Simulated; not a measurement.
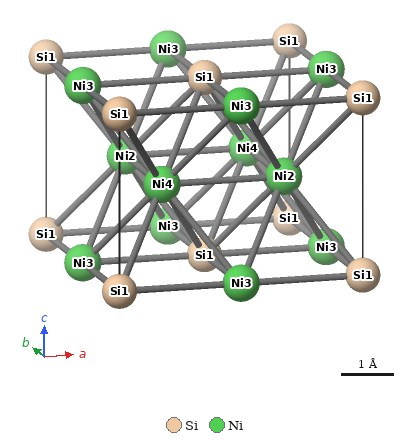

The structure (ball-and-stick view of the cell 2 times as large as that of the calculation, set on its symmetry axes, seen slightly off an axis; atoms are numbered from 1 in the order of the input).

**What a change does: single-point calculation on Ni3Si**

System: Ni3Si (Cmmm, 4 atoms in the cell).
Method of run 1: DFT, RPBE, plane waves, PAW, no spin polarisation.

The structure derives from an entry of the Crystallography Open Database. Text and figures count atoms from 1; the logs count them from 0 in places.

## Input file, run 1
```yaml
crystal:
  lattice:
    - [3.5062596291, 0.0, -0.0525938944]
    - [0.0, 3.5062596291, 0.0]
    - [-0.0525938944, 0.0, 3.5062596291]
  atoms:
    - { symbol: Si, position: [0.0, 0.0, 0.0] }
    - { symbol: Ni, position: [0.0, 0.5, 0.5] }
    - { symbol: Ni, position: [0.5, 0.0, 0.5] }
    - { symbol: Ni, position: [0.5, 0.5, 0.0] }
basis:
  ecutwfc: 420
kpoints:
  mp_grid: { grid: [14, 14, 14] }
hamiltonian:
  xc: rpbe
scf:
  occupations: { method: gaussian, width: 0.15 }
output:
  forces: true
  eigenvalues: true
  stress: true
```

Launched with:
```bash
dft run input.yaml --threads 1 --pin off --max-ram 2560MiB --backend cpu --events-out ev --progress --plain --runs-dir out
```

Hardware: 1 thread of Intel Xeon @ 2.50GHz (Skylake/Cascade Lake), 32 GiB of memory available, shared host.

## Output, shortened to warnings, some set-up lines, iterations and results (run 1)
```
Basis set: ecut = 420 eV, 839 PW (Γ), exchange–correlation on 48×48×48 points (8 copies of the dense FFT grid, shifted against one another)
Symmetry: 8 space group operations
k-points: 456 of 2744
Initial density: superposition of atomic densities (neutral atoms: chi_scale 0, normalization atom), corrected by the library's trained network
[...]
SCF iter   1: F=—  HF=-18174.803796 eV  |F-HF|=—  |Δ(HF+E_count)|=         —  Δρ=8.53e-3  dr2=2.15e-2  ethr=1.77e-3  ⟨swp⟩=5.1  Hψ=55556  notcnv=0
SCF iter   2: F=—  HF=-18174.802031 eV  |F-HF|=—  |Δ(HF+E_count)|=   1.76e-3  Δρ=2.57e-3  dr2=3.21e-3  ethr=3.71e-5  ⟨swp⟩=2.5  Hψ=28863  notcnv=0
SCF iter   3: F=—  HF=-18174.801592 eV  |F-HF|=—  |Δ(HF+E_count)|=   4.40e-4  Δρ=1.30e-3  dr2=1.00e-3  ethr=5.54e-6  ⟨swp⟩=1.1  Hψ=15594  notcnv=0
SCF iter   4: F=—  HF=-18174.801373 eV  |F-HF|=—  |Δ(HF+E_count)|=   2.19e-4  Δρ=2.48e-4  dr2=2.64e-5  ethr=1.72e-6  ⟨swp⟩=2.0  Hψ=19228  notcnv=0
SCF iter   5: F=—  HF=-18174.801302 eV  |F-HF|=—  |Δ(HF+E_count)|=   7.04e-5  Δρ=3.32e-5  dr2=3.00e-7  ethr=4.56e-8  ⟨swp⟩=2.0  Hψ=23312  notcnv=0
SCF iter   6: F=—  HF=-18174.801302 eV  |F-HF|=—  |Δ(HF+E_count)|=   1.15e-7  Δρ=1.71e-5  dr2=1.06e-7  ethr=1.72e-10  ⟨swp⟩=7.7  Hψ=71161  notcnv=0
SCF iter   7: F=-18174.801302 eV  HF=-18174.801302 eV  |F-HF|=9.04e-9  |Δ(HF+E_count)|=   1.55e-8  Δρ=4.15e-6  dr2=6.98e-9  ethr=1.72e-10  ⟨swp⟩=4.0  Hψ=54992  notcnv=0
SCF 1 converged in 7 iterations: F = -18174.801302 eV  dr2 = 6.98e-9
SCF converged after 7 iterations
Free energy (F): -18174.801302 eV
Harris-Foulkes:  -18174.801302 eV  (|F-HF|=9.04e-9)
Internal energy: -18174.779001 eV  (E = F + TS)
E sigma→0 (E₀):  -18174.790152 eV
Entropy (-TS):   -0.022301 eV (-5.575 meV/atom)
Fermi energy:    17.657753 eV
--- Per-component energies (eV) ---
  E_band       = -839.545514
  E_kinetic    = 895.023506
  E_local      = -11627.501624  (includes V_loc(G=0)·N_el)
  E_nonlocal   = 1930.536464
  E_hartree    = 4961.240847
  E_xc         = -313.208072
  E_vxc        = -379.281248  (∫ρ·V_xc dr)
  E_paw        = -5422.376972  (= ΣΔE_a)
  E_vpaw       = -1580.799814  (= ΣTr[D̂ρ^β])
  E_aug_tail   = 0.001576  (compensation charges beyond the density's cutoff)
  E_ewald      = -8598.337706
  E_core_change = -0.157019  (= ΣΔE_core)
  E_smearing   = -0.022301  (= −TS)
  E_closure    = -0.000000  (closes the sum)
  Σ components = -18174.801302   (vs F -18174.801302, Δ=0.00e0)
--- Forces (eV/Å), atoms counted from 1 ---
  atom   1  Si     0.00000000     0.00000000     0.00000000
  atom   2  Ni    -0.00000000     0.00000000     0.00000000
  atom   3  Ni     0.00000000     0.00000000    -0.00000000
  atom   4  Ni     0.00000000     0.00000000     0.00000000
  max |Σ_I F_I| component: 3.47e-29 eV/Å
--- Stress (GPa, compression-positive) ---
        5.247224       0.000000       4.061376
        0.000000       4.849577      -0.000000
        4.061376      -0.000000       5.247224
  P = ⅓ Tr σ = 5.1147 GPa (51.147 kbar)
```

Run 2 used a changed input.

## The two runs side by side

```csv
quantity,run 1,run 2
outcome,converged,converged
free energy per atom (eV),−4543.7003,−4539.1991
"energy per atom, smearing taken to zero (eV)",−4543.6975,−4539.1963
gap on the mesh (eV),0.00,0.00
pressure (GPa),5.11,0.26
largest force (eV/Å),0.000,0.000
SCF iterations,7,6
irreducible k-points,456,456
plane waves at Γ,839,839
wall time (shared host),33 s,30 s
```

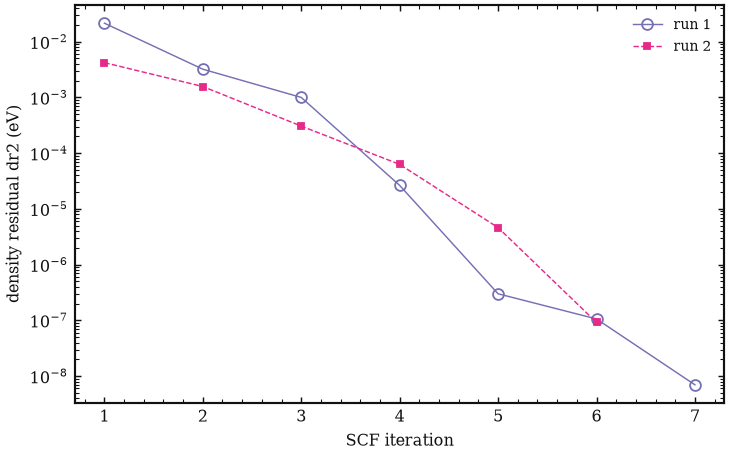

Convergence of the two runs: density residual dr2 against the SCF iteration. Run 1 takes 7 iterations in all, and run 2 takes 6.

What was changed in the input?

The change (lines with − go, lines with + come):
```diff
-  xc: rpbe
+  xc: pbe
```

The total energies belong to different methods, so their difference says nothing on which is more stable or more accurate. The pressure goes from 5.11 to 0.26 GPa. The functional changes from RPBE to PBE. Along LDA, PBEsol, PBE and RPBE the binding weakens and the preferred volume grows, so the same cell is under more pressure with the later ones. The SCF takes 6 iterations against 7.

## Output, shortened to warnings, some set-up lines, iterations and results (run 2)
```
Basis set: ecut = 420 eV, 839 PW (Γ), exchange–correlation on 48×48×48 points (8 copies of the dense FFT grid, shifted against one another)
Symmetry: 8 space group operations
k-points: 456 of 2744
Initial density: superposition of atomic densities (neutral atoms: chi_scale 0, normalization atom), corrected by the library's trained network
[...]
SCF iter   1: F=—  HF=-18156.796570 eV  |F-HF|=—  |Δ(HF+E_count)|=         —  Δρ=3.18e-3  dr2=4.21e-3  ethr=1.77e-3  ⟨swp⟩=5.1  Hψ=55705  notcnv=0
SCF iter   2: F=—  HF=-18156.796659 eV  |F-HF|=—  |Δ(HF+E_count)|=   8.96e-5  Δρ=1.85e-3  dr2=1.57e-3  ethr=7.26e-6  ⟨swp⟩=2.0  Hψ=31053  notcnv=0
SCF iter   3: F=—  HF=-18156.796376 eV  |F-HF|=—  |Δ(HF+E_count)|=   2.83e-4  Δρ=8.52e-4  dr2=3.06e-4  ethr=2.71e-6  ⟨swp⟩=2.3  Hψ=21265  notcnv=0
SCF iter   4: F=—  HF=-18156.796323 eV  |F-HF|=—  |Δ(HF+E_count)|=   5.29e-5  Δρ=3.29e-4  dr2=6.29e-5  ethr=5.28e-7  ⟨swp⟩=1.5  Hψ=18343  notcnv=0
SCF iter   5: F=—  HF=-18156.796246 eV  |F-HF|=—  |Δ(HF+E_count)|=   7.72e-5  Δρ=1.12e-4  dr2=4.62e-6  ethr=1.08e-7  ⟨swp⟩=2.0  Hψ=19443  notcnv=0
SCF iter   6: F=-18156.796245 eV  HF=-18156.796245 eV  |F-HF|=6.00e-8  |Δ(HF+E_count)|=   6.09e-7  Δρ=1.50e-5  dr2=9.18e-8  ethr=1.72e-10  ⟨swp⟩=6.5  Hψ=78777  notcnv=0
SCF 1 converged in 6 iterations: F = -18156.796245 eV  dr2 = 9.18e-8
SCF converged after 6 iterations
Free energy (F): -18156.796245 eV
Harris-Foulkes:  -18156.796245 eV  (|F-HF|=6.00e-8)
Internal energy: -18156.774145 eV  (E = F + TS)
E sigma→0 (E₀):  -18156.785195 eV
Entropy (-TS):   -0.022100 eV (-5.525 meV/atom)
Fermi energy:    17.531631 eV
--- Per-component energies (eV) ---
  E_band       = -844.717766
  E_kinetic    = 895.904646
  E_local      = -11627.845567  (includes V_loc(G=0)·N_el)
  E_nonlocal   = 1931.852973
  E_hartree    = 4958.700428
  E_xc         = -313.194772
  E_vxc        = -379.776890  (∫ρ·V_xc dr)
  E_paw        = -5403.855645  (= ΣΔE_a)
  E_vpaw       = -1582.242953  (= ΣTr[D̂ρ^β])
  E_aug_tail   = 0.001499  (compensation charges beyond the density's cutoff)
  E_ewald      = -8598.337706
  E_smearing   = -0.022100  (= −TS)
  E_closure    = -0.000000  (closes the sum)
  Σ components = -18156.796245   (vs F -18156.796245, Δ=0.00e0)
--- Forces (eV/Å), atoms counted from 1 ---
  atom   1  Si    -0.00000000     0.00000000     0.00000000
  atom   2  Ni     0.00000000     0.00000000    -0.00000000
  atom   3  Ni    -0.00000000     0.00000000     0.00000000
  atom   4  Ni    -0.00000000     0.00000000     0.00000000
  max |Σ_I F_I| component: 3.87e-29 eV/Å
--- Stress (GPa, compression-positive) ---
        0.387022       0.000000       3.925232
        0.000000      -0.004664      -0.000000
        3.925232      -0.000000       0.387022
  P = ⅓ Tr σ = 0.2565 GPa (2.565 kbar)
```

For both runs: The run has no spin polarisation, so a magnetic state may lie lower. For run 1: The cell is under a pressure of 5.1 GPa at this level, so it is not at its volume of zero pressure.
